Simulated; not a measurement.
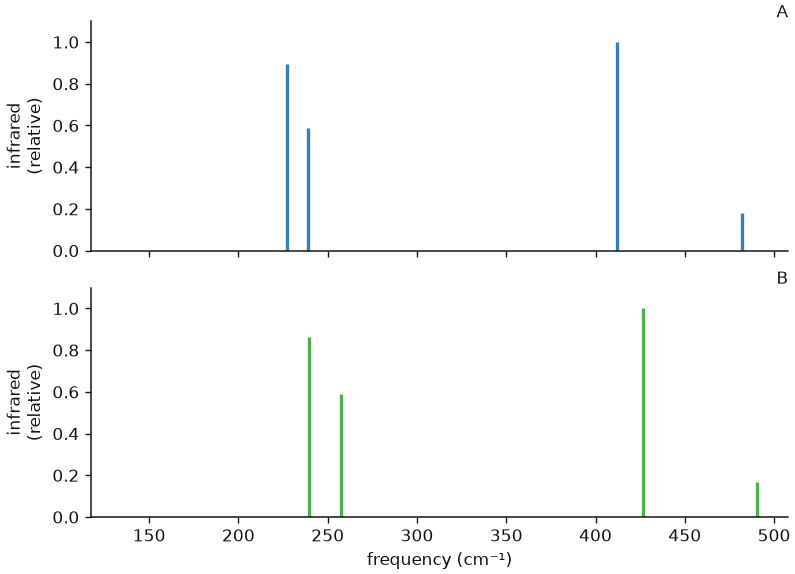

The figure compares two calculations of the infrared spectrum of the zone-centre phonons. The first is for YOF, space group R-3m (No. 166).

The given structure:
```cif
data_structure
_symmetry_space_group_name_H-M 'P 1'
_symmetry_Int_Tables_number 1
_cell_length_a 6.6410
_cell_length_b 6.6410
_cell_length_c 6.6410
_cell_angle_alpha 33.016
_cell_angle_beta 33.016
_cell_angle_gamma 33.016
_cell_volume 77.38
loop_
_atom_site_label
_atom_site_type_symbol
_atom_site_fract_x
_atom_site_fract_y
_atom_site_fract_z
_atom_site_occupancy
Y1 Y 0.24126 0.24126 0.24126 1
Y2 Y 0.75874 0.75874 0.75874 1
O1 O 0.12153 0.12153 0.12153 1
O2 O 0.87847 0.87847 0.87847 1
F1 F 0.36985 0.36985 0.36985 1
F2 F 0.63015 0.63015 0.63015 1
```

Calculation: infrared-active and silent optical phonons at the zone centre of an insulator with atoms at rest in the given cell, intensity summed over the level, zero macroscopic field, imaginary frequencies are negative; PAW. Level: PBEsol, no spin polarisation.

- wave cutoff: 420 eV
- k mesh: 6×6×6
- occupations: fixed
- pressure: 0 GPa

In the second, the cell is compressed by 2.0 % in volume, to 12.64 Å³/atom.

Which of A and B is the second calculation, and what did the change do?

Answer. B. The strongest infrared line rises from 412.2 to 426.5 cm⁻¹ (+3.5 %) and the highest clear line rises from 482.0 to 490.3 cm⁻¹ (+1.7 %). The shift of the strongest infrared line amounts to a Grüneisen parameter of 1.69.

Of two timed runs behind this (PBEsol phonon), the shorter needed 5.4 min of wall time and the longer 8.9 min, on 2 threads of AMD EPYC (Zen 3) or Arm Neoverse V1. Launch command: `dft run input.yaml --threads 2 --pin off --max-ram 7168MiB --backend cpu --events-out ev --progress --plain --runs-dir out`. The hosts were shared, and the program was a development build.
